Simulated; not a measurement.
Start from this file.

```
Rh
1.0
     2.68920    0.00000    0.00000
    -1.34460    2.32891    0.00000
     0.00000    0.00000   14.67432
Rh
6
Direct
  0.66667 0.33333 0.62592
  0.33333 0.66667 0.37408
  0.00000 0.00000 0.77555
  0.66667 0.33333 0.07482
  0.33333 0.66667 0.92518
  0.00000 0.00000 0.22445
```

Q: Work out the structure from the coordinates.

A: The element is rhodium. The symmetry is that of P-3m1 (No. 164), on a primitive hexagonal lattice. The cell holds six atoms. Rh takes three kinds of site: 2d with nine Rh at 2.69 Å; 2c with twelve Rh in a cuboctahedral arrangement at 2.69 Å; 2d with twelve Rh in a cuboctahedral arrangement at 2.69 Å. The contacts within bonding distance build Rh layers parallel to (001).

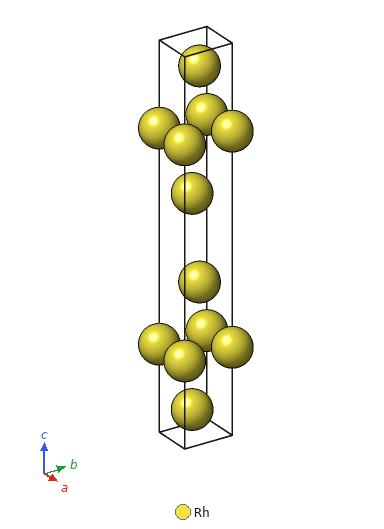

Crystal structure, spheres-only style, seen slightly off an axis. Thin lines show the conventional unit cell, with boundary atoms drawn in all their periodic places. Colours: rhodium yellow.

The starting point was a structure as deposited in the Crystallography Open Database. The crystal was then opened or pressed together across a cut. A calculation with the program used it as input.

At this level of theory the run's own cell isn't at rest (stretched, at -10 GPa), so its distances can differ from those at equilibrium, the more so the softer the solid.

The PBEsol single point behind this (6 atoms in its input) took 22 s of wall time on 2 threads of Arm Neoverse V2, with a peak memory of 0.81 GiB. Launch command: `dft run input.yaml --threads 2 --pin off --max-ram 5120MiB --backend cpu --events-out ev --progress --plain --runs-dir out`. The host was shared, and the program was a development build.
